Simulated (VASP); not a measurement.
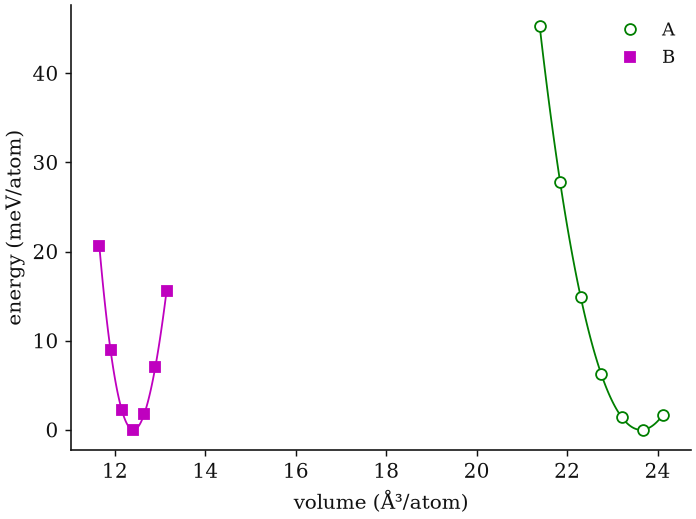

The figure compares two calculations of the energy against volume, each curve from its own zero. The first is for ZnO, space group F-43m (No. 216).

The cell holds 2 atoms.

Computed with VASP 6.6.1: plane-wave DFT, no spin polarisation; energies at scaled volumes of the given cell, shape and fractions fixed, counted from the fit's minimum, third-order Birch-Murnaghan fit. Level: PBE.

- k mesh: 10×10×10
- occupations: Fermi–Dirac
- smearing width: 0.05 eV
- potentials: VASP PAW PBE potentials, recommended
- wave cutoff: 520 eV

In the second, O is replaced by Se on all its sites, which gives ZnSe in the same structure. The second calculation uses k mesh 8×8×8.

Which of A and B is the second calculation, and what did the change do?

A. The equilibrium volume rises from 12.41 to 23.64 Å³/atom (+90 %) and the bulk modulus falls from 128 to 57 GPa (−55 %).

V0 and the bulk modulus come from third-order Birch–Murnaghan fits.

Wall times with 2 atoms in the input: PBE single point (2 runs), 7.5 to 10 s each; PBE equation of state (14 runs), 8.7 to 87 s each. They ran on one MPI rank of AMD EPYC 9R45 (Zen 5) or Intel Xeon Platinum 8559C (Emerald Rapids). This isn't a like-for-like benchmark. The hosts were shared with other jobs.
